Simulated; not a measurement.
The coordinates of a crystal:

```xyz
24
Lattice="5.4314 0.0000 0.0000 -2.7157 4.7037 0.0000 0.0000 0.0000 13.3041" Properties=species:S:1:pos:R:3 pbc="T T T"
Cr    1.3578    0.7840    2.2173
W    -1.3578    3.9198    4.4347
W     0.0000    3.1358    2.2173
Cr    2.7157    3.1358    2.2173
W     0.0000    1.5679    4.4347
W     2.7157    1.5679    4.4347
Cr    4.0735    0.7840    2.2173
W     1.3578    3.9198    4.4347
Cr   -1.3578    2.3519    6.6520
W     4.0735    0.7840    8.8694
W     2.7157    4.7037    6.6520
Cr    2.7157    0.0000    6.6520
W     2.7157    3.1358    8.8694
W     0.0000    3.1358    8.8694
Cr    1.3578    2.3519    6.6520
W     1.3578    0.7840    8.8694
Cr    1.3578    3.9198   11.0867
W     1.3578    2.3519    0.0000
W     2.7157    1.5679   11.0867
Cr    0.0000    1.5679   11.0867
W     2.7157    0.0000    0.0000
W     2.7157    4.7037    0.0000
Cr   -1.3578    3.9198   11.0867
W    -1.3578    2.3519    0.0000
```

Q: What does this file describe?

A: The compound is Cr3W5. The symmetry is that of R-3m (No. 166), on a rhombohedral (trigonal R) lattice. With Z = 3, the cell contains 9 Cr, 15 W. Cr is coordinated by eight W and four Cr in a cuboctahedral arrangement (2.72 Å to W, 2.72 Å to Cr). W takes three kinds of site: 9e with eight W and four Cr in a cuboctahedral arrangement (2.72 Å to W, 2.72 Å to Cr); 3b with six Cr and six W in a cuboctahedral arrangement (2.72 Å to Cr, 2.72 Å to W); 3a with six Cr and six W in a cuboctahedral arrangement (2.72 Å to Cr, 2.72 Å to W). The bonds build a three-dimensional framework.

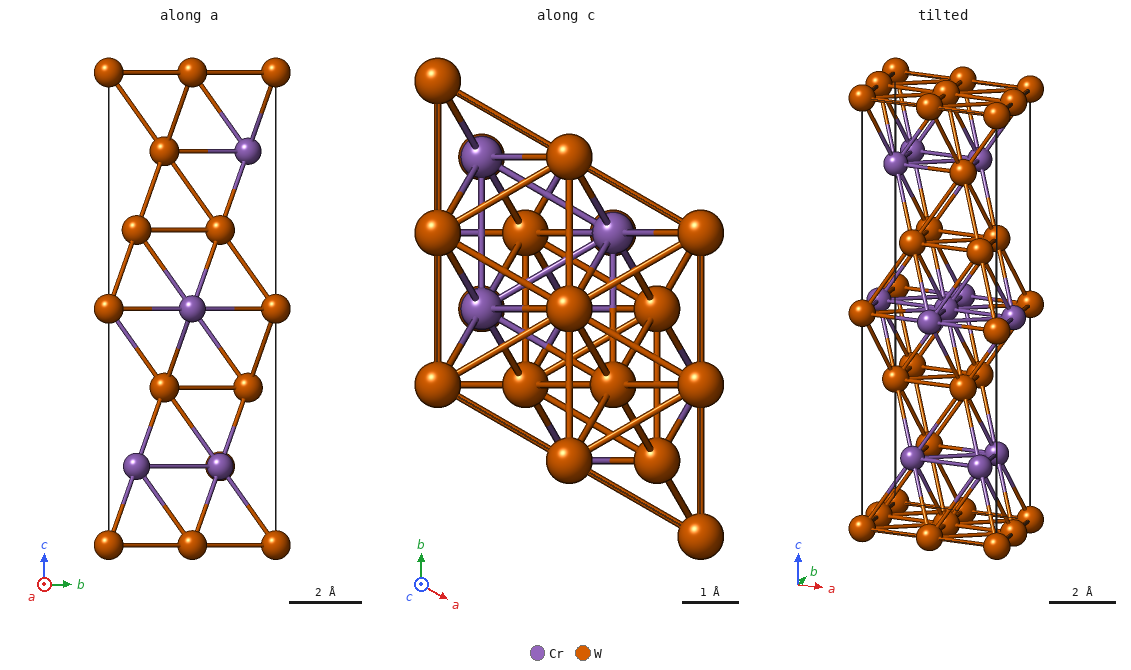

The figure gives a ball-and-stick picture of the atoms, viewed along the a axis, along the c axis and slightly off an axis. The edges of the conventional unit cell are marked.

Source of the structure: a structure as deposited in the Crystallography Open Database, with elements exchanged, so it need not be a known form of the compound. Earlier steps of the study may have refined or changed the cell and positions. It was set up as input for a calculation with the program.

Timing: the PBEsol cell relaxation behind this (8 atoms in its input) was stopped at its time limit after 6.5 min of wall time on one thread of Intel Xeon 6975P-C (Granite Rapids), with a peak memory of 1 GiB. The command was `dft run input.yaml --threads 1 --pin off --max-ram 2560MiB --backend cpu --events-out ev --progress --plain --runs-dir out`. The host was shared with other jobs. The program was a development build.
